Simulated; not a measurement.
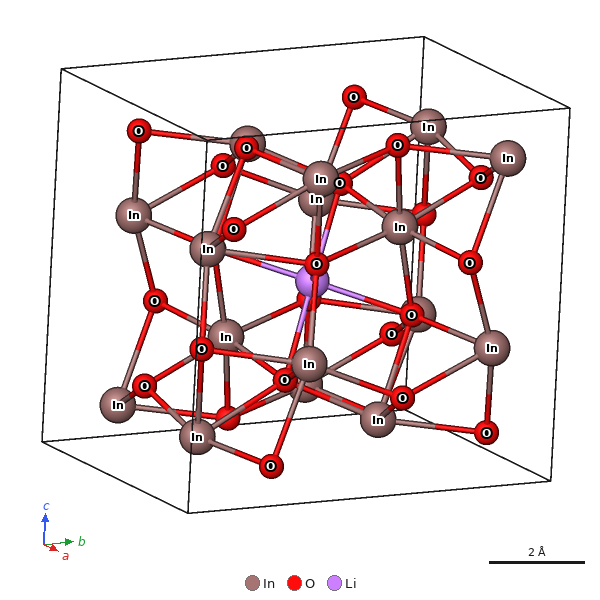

Shown here is a ball-and-stick view of the crystal, taken from a general direction. One supercell is outlined, and atoms on its boundary appear in each equivalent place. The host is In$_{2}$O$_{3}$, in a cell of 40 sites, and the cell is neutral.

> Where does the cell differ from the host, and how?

An interstitial lithium atom. It is bonded to six O in an octahedral arrangement at about 2.2 Å. Some metal-metal contacts may not be counted.

All computed values are from the program, DFT PBE, scalar-relativistic, plane waves, PAW. Settings: E_cut = 420 eV, a 2×2×2 mesh of k-points, Gaussian smearing of 0.02 eV, collinear spins.

> Is the defect spin-polarised?

No net moment in this solution.

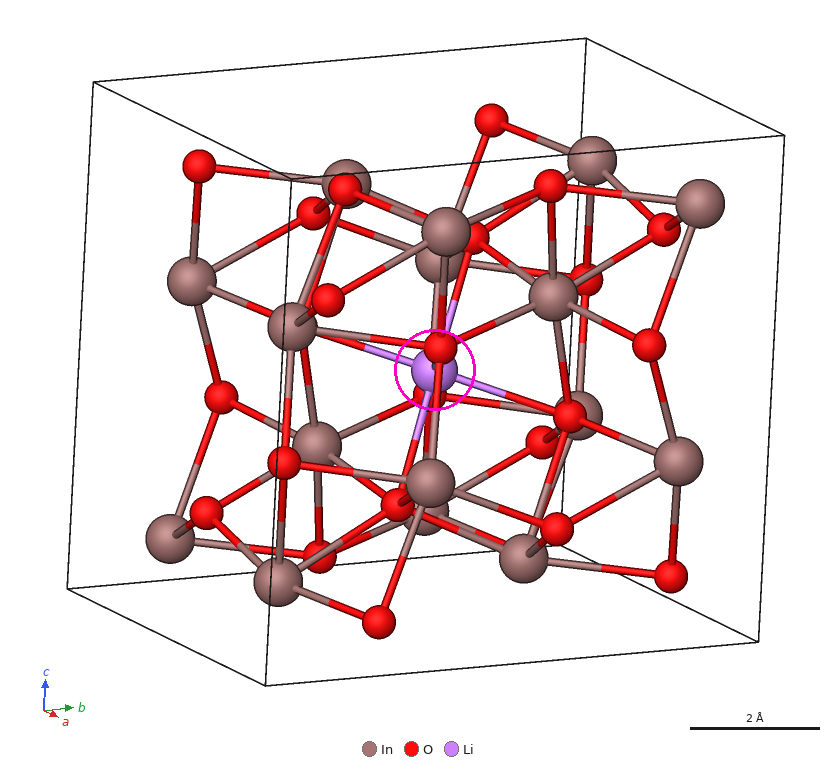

The same cell with a ring at the defect's site.

The atoms were relaxed in the host's cell with DFT PBE, scalar-relativistic, plane waves, PAW.

The PBE relaxation behind this (41 atoms in its input) took 4.8 min of wall time on 8 threads of Arm Neoverse V1, with a peak memory of 4.2 GiB. The machine was shared, so the time is rough. The program was a development build.
